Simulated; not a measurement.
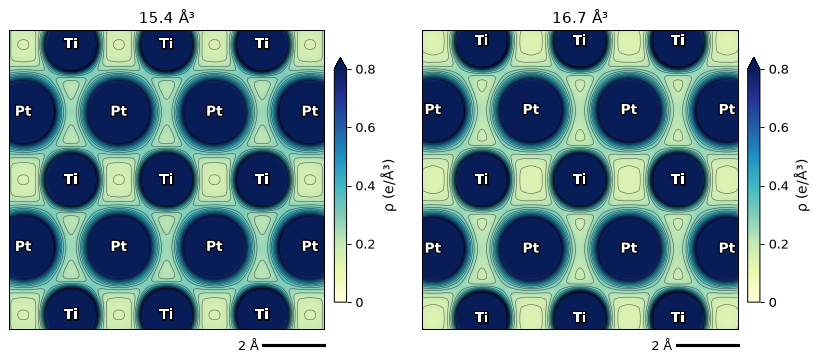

TiPt. The valence charge density (pseudo) of cells scaled evenly to different volumes (given per atom above each panel), on the (011̄) plane of each (indices in the axes of the cell below), at one length scale and on one colour scale.

Computed without spin polarisation.

Theory: DFT, PBE, PAW with the program's default frozen-core files, scalar-relativistic.

In a PAW calculation such maps are meaningful between the atoms, not at the nuclei.

The largest cell:

```cif
data_structure
_symmetry_space_group_name_H-M 'P 1'
_symmetry_Int_Tables_number 1
_cell_length_a 3.2184
_cell_length_b 3.2184
_cell_length_c 3.2184
_cell_angle_alpha 90.000
_cell_angle_beta 90.000
_cell_angle_gamma 90.000
_cell_volume 33.34
loop_
_atom_site_label
_atom_site_type_symbol
_atom_site_fract_x
_atom_site_fract_y
_atom_site_fract_z
_atom_site_occupancy
Ti1 Ti 0.50000 0.50000 0.50000 1
Pt1 Pt 0.00000 0.00000 0.00000 1
```

| volume (Å³/atom) | Ti–Pt contact in the plane (Å) | ρ at its midpoint (e/Å³) | pressure (GPa) | 
| --- | --- | --- | --- |
| 15.45 | 2.717 | 0.334 | 8.1 | 
| 15.85 | 2.741 | ? | ? | 
| 16.67 | 2.787 | 0.300 | −6.0 | 

Estimate the missing row, and compare with the calculation.

Over the known rows ln ρ falls by 1.53 per Å of Ti–Pt distance (the line through the two), which gives 0.322 e/Å³ at 2.741 Å; the calculation gives 0.322 e/Å³. For the pressure, a straight line in volume between the neighbouring rows gives 3.5 GPa; the calculation gives 2.8, lower because pressure rises ever faster on compression.

Timing: 3 timed runs behind this (inputs of 2 atoms) took 3.1 to 3.6 s of wall time each, on one thread (processor not recorded). Launch command: `dft run input.yaml --threads 1 --pin off --max-ram 2048MiB --backend cpu --events-out ev --progress --plain --runs-dir out`. The program was a development build.
